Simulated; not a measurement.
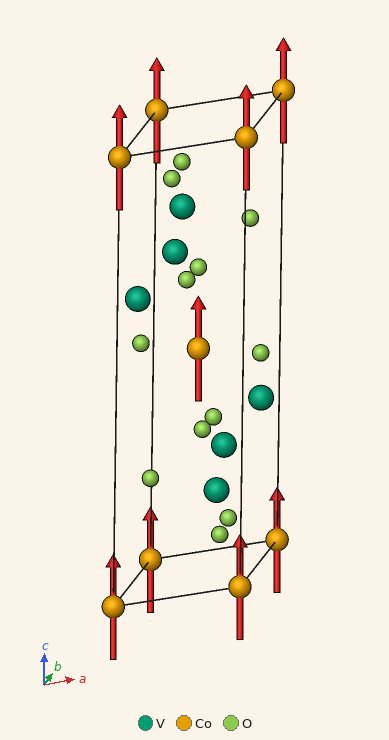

This spheres-only model is shown slightly off an axis. The parallelepiped is the cell (the run's own, in a reduced setting). Arrows are the site magnetic moments above 0.25 μB (those induced on non-metal atoms are left out); longer means larger, and red and blue are up and down (without spin-orbit coupling the axis itself is arbitrary).

This is one of several states within 2 meV/atom of each other for V₂CoO₆. Theory: DFT, PAW plane waves, PBE+U. Numerical settings: wavefunction cutoff 420 eV, k-points about 0.32 Å⁻¹ apart, Fermi-Dirac smearing of 0.1 eV, U_eff = 5.15 eV on Co d, collinear spins.

What do the arrows say about the order?

Ferromagnetic (within this cell). Site moments: 2 Co +2.6 μB. The net spin moment of the whole cell is 6.0 μB, including what lies between the atoms and on sites without an arrow.

About the cell: it is a structure as deposited in the Crystallography Open Database, scaled to 104.0 % of the listed volume, and it is unrelaxed. It went into a calculation with the program.

At this level of theory the cell isn't at rest (force components up to 0.8 eV/Å), so its distances can differ from those at equilibrium, the more so the softer the solid, and its magnetic state may change on relaxation.

Cost: the run behind this (18 atoms in its input) took 2 min on 4 threads (processor not recorded). The program was a development build.
